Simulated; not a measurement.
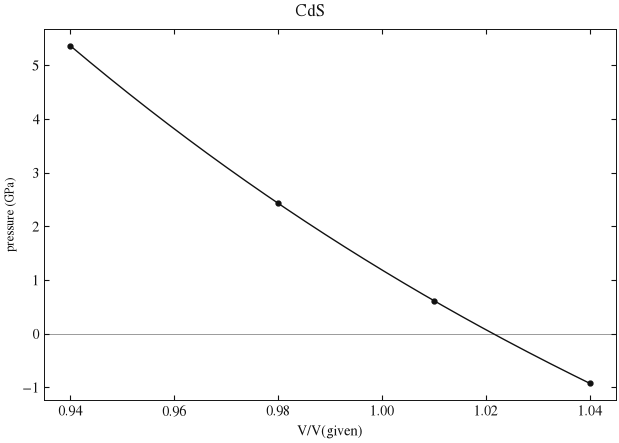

Figure. Pressure against V/V(given) for CdS, space group F-43m (No. 216).

V(given) is 25.49 Å³/atom.

The pressure falls from 5.368 GPa at V/V(given) 0.94 to −0.924 GPa at 1.04, and changes sign near 1.02.

Computed with an electronic-structure code: periodic Kohn-Sham DFT of a crystal at fixed atoms, scaled to the stated factor times the given cell; pressure positive in compression. Level: PBE.

| setting | value |
| --- | --- |
| method | all-electron PAW |
| relativity | scalar |
| k mesh | 7×7×7 |
| occupations | Fermi–Dirac |
| smearing width | 0.02 eV |
| nucleus | Gaussian |

Starting cell:
```cif
data_structure
_symmetry_space_group_name_H-M 'P 1'
_symmetry_Int_Tables_number 1
_cell_length_a 4.1620
_cell_length_b 4.1620
_cell_length_c 4.1620
_cell_angle_alpha 60.000
_cell_angle_beta 60.000
_cell_angle_gamma 60.000
_cell_volume 50.98
loop_
_atom_site_label
_atom_site_type_symbol
_atom_site_fract_x
_atom_site_fract_y
_atom_site_fract_z
_atom_site_occupancy
Cd1 Cd 0.00000 0.00000 0.00000 1
S1 S 0.75000 0.75000 0.75000 1
```

One of the inputs:
```
crystal:
  lattice:
    - [0.0, 2.9527307908, 2.9527307908]
    - [2.9527307908, 0.0, 2.9527307908]
    - [2.9527307908, 2.9527307908, 0.0]
  atoms:
    - { symbol: Cd, position: [0.0, 0.0, 0.0] }
    - { symbol: S, position: [0.75, 0.75, 0.75] }
kpoints:
  mp_grid: { grid: [7, 7, 7] }
scf:
  occupations: { method: fermi_dirac, width: 0.02 }
hamiltonian:
  xc: pbe
  pseudopotentials: { kind: all_electron, datasets: crystal }
output:
  forces: true
  stress: true
  eigenvalues: true
  efg: { contact_densities: true }
```

Run as:
```bash
dft run input.yaml --threads 1 --pin off --max-ram 3072MiB --backend cpu --events-out ev --progress --plain --runs-dir out
```

Time and hardware: 4 timed runs behind this (inputs of 2 atoms) took 3.4 to 4.9 s of wall time each, on one thread of Arm Neoverse V2 or Intel Xeon 6975P-C (Granite Rapids). The hosts were shared, so the times are rough. The program was a development build.
